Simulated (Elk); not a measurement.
## GdP: single-point calculation

GdP (2 atoms in the cell), set up with DFT, AM05, all-electron APW+lo, Dirac cores, scalar-relativistic bands (Elk 11.2.3 (patched build)).

The structure derives from a Materials Project entry. It belongs to a series of runs on one base structure; here: functional AM05.

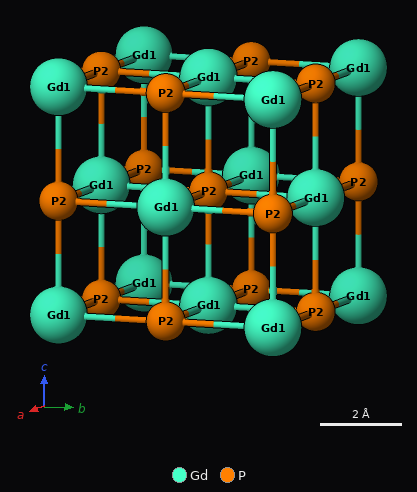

The input geometry (ball-and-stick view of the cell 4 times as large as that of the calculation, set on its symmetry axes, seen slightly off an axis; atoms are numbered from 1 in the order of the input). Near neighbours in the crystal (not all of them lie inside the picture): Gd has 6 P at 2.87 Å; P has 6 Gd at 2.87 Å.

Input (elk.in)
```
tasks
  0
  110
  115
  15

xctype
  30

rgkmax
  8.0

gmaxvr
  16.0

lmaxapw
  10

lmaxo
  7

lmaxi
  3

nrmtscf
  2.0

nempty
  8

epspot
  1e-06

epsengy
  1e-05

maxscl
  120

hmaxvr
  6.0

lradstp
  4

swidth
  0.002

reducebf
  0.5

spinpol
  .true.

tforce
  .true.

sppath
  './'

avec
  0.00000000000 5.42339590702 5.42339590702
  5.42339590702 0.00000000000 5.42339590702
  5.42339590702 5.42339590702 0.00000000000

atoms
  2
  'Gd.in'
  1
  0.000000000000 0.000000000000 0.000000000000   0.000 0.000 -0.500
  'P.in'
  1
  0.500000000000 0.500000000000 0.500000000000   0.000 0.000 0.000

ngridk
  9 9 9
```

Standard output
```
┌─────────────────────────────────┐
│ Elk code version 11.2.3 started │
└─────────────────────────────────┘

┌──────────────────┐
│ Current task : 0 │
└──────────────────┘

Error(init0): requested spin-polarised run with spin-unpolarised
 exchange-correlation functional
```

Outcome

- outcome: refused by the program
- space group (tolerance 0.01 Å): Fm-3m (225)
- hardware: 1 CPU thread, shared host

Diagnosis

The program refused the input: “Error(init0): requested spin-polarised run with spin-unpolarised exchange-correlation functional”

Timing: the Elk run behind this (2 atoms in its input) lasted 0.01 s of wall time on one thread (processor not recorded).
